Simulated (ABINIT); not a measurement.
Geometry relaxation of RbCl (part 1 of 2)

RbCl (2 atoms in the cell), computed with Kohn-Sham DFT of a periodic cell, PBEsol, JTH PAW PBE v2.0, no spin polarisation (ABINIT 10.8.3).

The structure derives from an entry of the Crystallography Open Database.

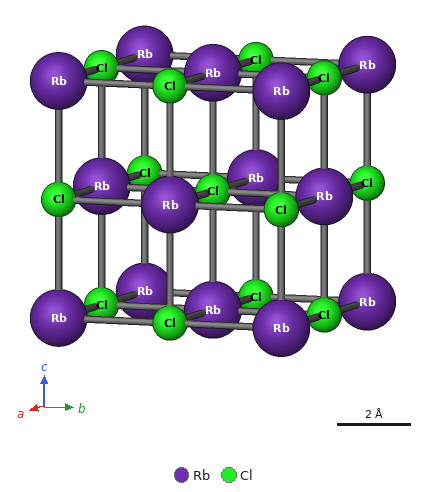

Figure 1. The starting structure (ball-and-stick view of the cell 4 times as large as that of the calculation, set on its symmetry axes, seen slightly off an axis). Near neighbours in the crystal (not all of them lie inside the picture): Rb has 6 Cl at 3.27 Å; Cl has 6 Rb at 3.27 Å.

## Input file
```
# Pseudopotentials
pp_dirpath "./"
pseudos "Rb.GGA_PBE-JTH.xml, Cl.GGA_PBE-JTH.xml"

# Structure
acell 3*1.0 Angstrom
rprim
     0.0000000000     3.2740000000     3.2740000000
     3.2740000000     0.0000000000     3.2740000000
     3.2740000000     3.2740000000     0.0000000000
ntypat 2
znucl 37 17
natom 2
typat 1 2
chkprim 0
chksymtnons 0
tolsym 1.0e-6
xred
            0.0            0.0            0.0
            1/2            1/2            1/2

# Plane-wave basis
ecut 25.0
pawecutdg 47.0
pawxcdev 0
ecutsm 0.5

# k points
kptopt 1
ngkpt 5 5 5
nshiftk 1
shiftk 0.0 0.0 0.0

# Exchange and correlation
ixc -116133

# Bands and occupations
nband 12
occopt 3
tsmear 0.05 eV

# SCF cycle
nstep 80
tolvrs 1.0e-10

# Output
iomode 3
prteig 0
prtebands 0
prtwf 0
prtden 0

# Relaxation
ionmov 2
optcell 2
ntime 50
tolmxf 2.0e-5
dilatmx 1.08
```

Command:
```bash
abinit run.abi > log 2>&1
```

## Log
```
.Version 10.8.3 of ABINIT
 Symmetries : space group Fm -3 m (#225); Bravais cF (face-center cubic)
================================================================================
 Values of the parameters that define the memory need of the present run
     intxc =       0    ionmov =       2      iscf =      17    lmnmax =      13
     lnmax =       5     mgfft =      45  mpssoang =       3    mqgrid =    3001
     natom =       2  nloc_mem =       2    nspden =       1   nspinor =       1
    nsppol =       1      nsym =      48    n1xccc =       1    ntypat =       2
    occopt =       3   xclevel =       2
       mpw =        3584          nfft =       91125          nkpt =          10
 PAW method is used; the additional fine FFT grid is defined by:
   mgfftf=        60    nfftf =    216000
================================================================================
================================================================================

--------------------------------------------------------------------------------
------------- Echo of variables that govern the present computation ------------
--------------------------------------------------------------------------------
 -outvars: echo values of preprocessed input variables --------
            acell      1.8897261259E+00  1.8897261259E+00  1.8897261259E+00 Bohr
              amu      8.54678000E+01  3.54527000E+01
          chkprim           0
      chksymtnons           0
          dilatmx      1.08000000E+00
             ecut      2.50000000E+01 Hartree
           ecutsm      5.00000000E-01 Hartree
           ionmov           2
              ixc     -116133
         kptrlatt        5    0    0      0    5    0      0    0    5
          kptrlen      4.37484373E+01
            natom           2
            nband          12
            ngfft          45      45      45
          ngfftdg          60      60      60
             nkpt          10
            nstep          80
             nsym          48
            ntime          50
           ntypat           2
           occopt           3
          optcell           2
        pawecutdg      4.70000000E+01 Hartree
         pawxcdev           0
           prtden           0
        prtebands           0
           prteig           0
            prtwf           0
            rprim      0.0000000000E+00  3.2740000000E+00  3.2740000000E+00
                       3.2740000000E+00  0.0000000000E+00  3.2740000000E+00
                       3.2740000000E+00  3.2740000000E+00  0.0000000000E+00
          spgroup         225
           tolmxf      2.00000000E-05
           tolsym      1.00000000E-06
           tolvrs      1.00000000E-10
           tsmear      1.83746611E-03 Hartree
            typat      1  2
           useylm           1
           xangst      0.0000000000E+00  0.0000000000E+00  0.0000000000E+00
                       3.2740000000E+00  3.2740000000E+00  3.2740000000E+00
            xcart      0.0000000000E+00  0.0000000000E+00  0.0000000000E+00
                       6.1869633362E+00  6.1869633362E+00  6.1869633362E+00
             xred      0.0000000000E+00  0.0000000000E+00  0.0000000000E+00
                       5.0000000000E-01  5.0000000000E-01  5.0000000000E-01
            znucl       37.00000   17.00000

================================================================================

 chkinp: Checking input parameters for consistency.

================================================================================
== DATASET  1 ==================================================================

--- !DatasetInfo
iteration_state: {dtset: 1, }
dimensions: {natom: 2, nkpt: 10, mband: 12, nsppol: 1, nspinor: 1, nspden: 1, mpw: 3584, }
cutoff_energies: {ecut:  25.0, pawecutdg:  47.0, }
electrons: {nelect:   1.60000000E+01, charge:   0.00000000E+00, occopt:   3.00000000E+00, tsmear:   1.83746611E-03, }
meta: {optdriver: 0, ionmov: 2, optcell: 2, iscf: 17, paral_kgb: 0, }
...

 Real(R)+Recip(G) space primitive vectors, cartesian coordinates (Bohr,Bohr^-1):
 R(1)=  0.0000000  6.1869633  6.1869633  G(1)= -0.0808151  0.0808151  0.0808151
 R(2)=  6.1869633  0.0000000  6.1869633  G(2)=  0.0808151 -0.0808151  0.0808151
 R(3)=  6.1869633  6.1869633  0.0000000  G(3)=  0.0808151  0.0808151 -0.0808151
 Unit cell volume ucvol=  4.7365554E+02 bohr^3
 Angles (23,13,12)=  6.00000000E+01  6.00000000E+01  6.00000000E+01 degrees

 Coarse grid specifications (used for wave-functions):

 getcut: wavevector=  0.0000  0.0000  0.0000  ngfft=  45  45  45
         ecut(hartree)=     29.160   => boxcut(ratio)=   2.06872

 Fine grid specifications (used for densities):

 getcut: wavevector=  0.0000  0.0000  0.0000  ngfft=  60  60  60
         ecut(hartree)=     54.821   => boxcut(ratio)=   2.05741

--- Pseudopotential description ------------------------------------------------
- pspini: atom type   1  psp file is ./Rb.GGA_PBE-JTH.xml
 Pseudopotential format is: paw10
 basis_size (lnmax)=  5 (lmn_size= 13), orbitals=   0   0   1   1   2
 Spheres core radius: rc_sph= 2.31324876
 Shapefunction is BESSEL type: shapef(r,l)=aa(1,l)*jl(q(1,l)*r)+aa(2,l)*jl(q(2,l)*r)
 Radius for shape functions =  1.75956284
 Compensation charge density is not taken into account in XC energy/potential

- pspini: atom type   2  psp file is ./Cl.GGA_PBE-JTH.xml
 Pseudopotential format is: paw10
 basis_size (lnmax)=  4 (lmn_size=  8), orbitals=   0   0   1   1
 Spheres core radius: rc_sph= 1.80364889
 Shapefunction is SIN type: shapef(r)=[sin(pi*r/rshp)/(pi*r/rshp)]**2
 Radius for shape functions =  1.25423680
 Compensation charge density is not taken into account in XC energy/potential

   8.69877870E+02                                ecore*ucvol(ha*bohr**3)
--------------------------------------------------------------------------------

================================================================================

=== [ionmov= 2] Broyden-Fletcher-Goldfarb-Shanno method (forces)
================================================================================

--- Iteration: ( 1/50) Internal Cycle: (1/1)
--------------------------------------------------------------------------------

---SELF-CONSISTENT-FIELD CONVERGENCE--------------------------------------------

--- !BeginCycle
iteration_state: {dtset: 1, itime: 1, icycle: 1, }
solver: {iscf: 17, nstep: 80, nline: 4, wfoptalg: 10, }
tolerances: {tolvrs: 1.00E-10, }
...

     iter   Etot(hartree)      deltaE(h)  residm     nres2
 ETOT  1  -39.576924013135    -3.958E+01 2.490E-02 2.909E+00
 ETOT  2  -39.602462884498    -2.554E-02 1.010E-02 6.874E-01
 ETOT  3  -39.602023467628     4.394E-04 8.376E-04 2.605E-01
 ETOT  4  -39.602259156995    -2.357E-04 4.137E-04 1.636E-02
 ETOT  5  -39.602436512915    -1.774E-04 3.996E-04 5.608E-04
 ETOT  6  -39.602452956331    -1.644E-05 1.576E-04 4.610E-05
 ETOT  7  -39.602454039588    -1.083E-06 1.311E-04 1.362E-05
 ETOT  8  -39.602454170308    -1.307E-07 4.077E-05 1.297E-06
 ETOT  9  -39.602454183169    -1.286E-08 6.380E-05 4.443E-08
 ETOT 10  -39.602454183192    -2.239E-11 1.338E-05 4.339E-09
 ETOT 11  -39.602454183214    -2.243E-11 6.819E-05 1.149E-09
 ETOT 12  -39.602454183214     5.969E-13 1.256E-05 1.329E-10
 ETOT 13  -39.602454183213     7.674E-13 6.363E-05 2.400E-12

 At SCF step   13       nres2   =  2.40E-12 < tolvrs=  1.00E-10 =>converged.

 Cartesian components of stress tensor (hartree/bohr^3)
  sigma(1 1)= -2.70520002E-06  sigma(3 2)=  0.00000000E+00
  sigma(2 2)= -2.70520002E-06  sigma(3 1)=  0.00000000E+00
  sigma(3 3)= -2.70520002E-06  sigma(2 1)=  0.00000000E+00

--- !ResultsGS
iteration_state: {dtset: 1, itime: 1, icycle: 1, }
comment   : Summary of ground state results
lattice_vectors:
- [  0.0000000,   6.1869633,   6.1869633, ]
- [  6.1869633,   0.0000000,   6.1869633, ]
- [  6.1869633,   6.1869633,   0.0000000, ]
lattice_lengths: [   8.74969,    8.74969,    8.74969, ]
lattice_angles: [ 60.000,  60.000,  60.000, ] # degrees, (23, 13, 12)
lattice_volume:   4.7365554E+02
convergence: {deltae:  7.674E-13, res2:  2.400E-12, residm:  6.363E-05, diffor: null, }
etotal    :  -3.96024542E+01
entropy   :   0.00000000E+00
fermie    :   1.67986918E-02
cartesian_stress_tensor: # hartree/bohr^3
- [ -2.70520002E-06,   0.00000000E+00,   0.00000000E+00, ]
- [  0.00000000E+00,  -2.70520002E-06,   0.00000000E+00, ]
- [  0.00000000E+00,   0.00000000E+00,  -2.70520002E-06, ]
pressure_GPa:   7.9590E-02
xred      :
- [  0.0000E+00,   0.0000E+00,   0.0000E+00, Rb]
- [  5.0000E-01,   5.0000E-01,   5.0000E-01, Cl]
cartesian_forces: # hartree/bohr
- [ -0.00000000E+00,  -0.00000000E+00,  -0.00000000E+00, ]
- [ -0.00000000E+00,  -0.00000000E+00,  -0.00000000E+00, ]
force_length_stats: {min:   0.00000000E+00, max:   0.00000000E+00, mean:   0.00000000E+00, }
...

 Integrated electronic density in atomic spheres:
 ------------------------------------------------
 Atom  Sphere_radius  Integrated_density
    1        2.31325          6.89368236
    2        1.80365          4.31465909

---OUTPUT-----------------------------------------------------------------------

 Cartesian coordinates (xcart) [bohr]
  0.00000000000000E+00  0.00000000000000E+00  0.00000000000000E+00
  6.18696333622208E+00  6.18696333622208E+00  6.18696333622208E+00
 Reduced coordinates (xred)
  0.00000000000000E+00  0.00000000000000E+00  0.00000000000000E+00
  5.00000000000000E-01  5.00000000000000E-01  5.00000000000000E-01
 Cartesian forces (fcart) [Ha/bohr]; max,rms= 0.00000E+00 0.00000E+00 (free atoms)
 -0.00000000000000E+00 -0.00000000000000E+00 -0.00000000000000E+00
 -0.00000000000000E+00 -0.00000000000000E+00 -0.00000000000000E+00
 Gradient of E wrt nuclear positions in reduced coordinates (gred)
  0.00000000000000E+00  0.00000000000000E+00  0.00000000000000E+00
  0.00000000000000E+00  0.00000000000000E+00  0.00000000000000E+00
 Scale of Primitive Cell (acell) [bohr]
  1.88972612590778E+00  1.88972612590778E+00  1.88972612590778E+00
 Real space primitive translations (rprimd) [bohr]
  0.00000000000000E+00  6.18696333622208E+00  6.18696333622208E+00
  6.18696333622208E+00  0.00000000000000E+00  6.18696333622208E+00
  6.18696333622208E+00  6.18696333622208E+00  0.00000000000000E+00
 Unitary Cell Volume (ucvol) [Bohr^3]=  4.73655541746190E+02
 Angles (23,13,12)= [degrees]
  6.00000000000000E+01  6.00000000000000E+01  6.00000000000000E+01
 Lengths [Bohr]
  8.74968745999035E+00  8.74968745999035E+00  8.74968745999035E+00
 Stress tensor in cartesian coordinates (strten) [Ha/bohr^3]
 -2.70520001940250E-06  0.00000000000000E+00  0.00000000000000E+00
  0.00000000000000E+00 -2.70520001940293E-06  0.00000000000000E+00
  0.00000000000000E+00  0.00000000000000E+00 -2.70520001940293E-06
 Total energy (etotal) [Ha]= -3.96024541832128E+01

--- Iteration: ( 2/50) Internal Cycle: (1/1)
--------------------------------------------------------------------------------

---SELF-CONSISTENT-FIELD CONVERGENCE--------------------------------------------

--- !BeginCycle
iteration_state: {dtset: 1, itime: 2, icycle: 1, }
solver: {iscf: 17, nstep: 80, nline: 4, wfoptalg: 10, }
tolerances: {tolvrs: 1.00E-10, }
...

     iter   Etot(hartree)      deltaE(h)  residm     nres2
 ETOT  1  -39.602454640696    -3.960E+01 5.158E-05 6.601E-05
 ETOT  2  -39.602454459147     1.815E-07 3.827E-05 9.708E-06
 ETOT  3  -39.602454467586    -8.439E-09 5.782E-06 1.576E-06
 ETOT  4  -39.602454479517    -1.193E-08 2.666E-05 3.441E-07
 ETOT  5  -39.602454485639    -6.122E-09 3.937E-06 3.993E-08
 ETOT  6  -39.602454486829    -1.189E-09 1.768E-05 5.831E-09
 ETOT  7  -39.602454487051    -2.221E-10 2.583E-06 3.554E-10
 ETOT  8  -39.602454487060    -9.834E-12 1.137E-05 3.454E-11

 At SCF step    8       nres2   =  3.45E-11 < tolvrs=  1.00E-10 =>converged.

 Cartesian components of stress tensor (hartree/bohr^3)
  sigma(1 1)= -2.56648564E-06  sigma(3 2)=  0.00000000E+00
  sigma(2 2)= -2.56648564E-06  sigma(3 1)=  0.00000000E+00
  sigma(3 3)= -2.56648564E-06  sigma(2 1)=  0.00000000E+00
```

Cost: the PBEsol cell relaxation behind this (2 atoms in its input) took 93 s of wall time on one thread of Arm Neoverse N1. The host was shared, so the time is rough.
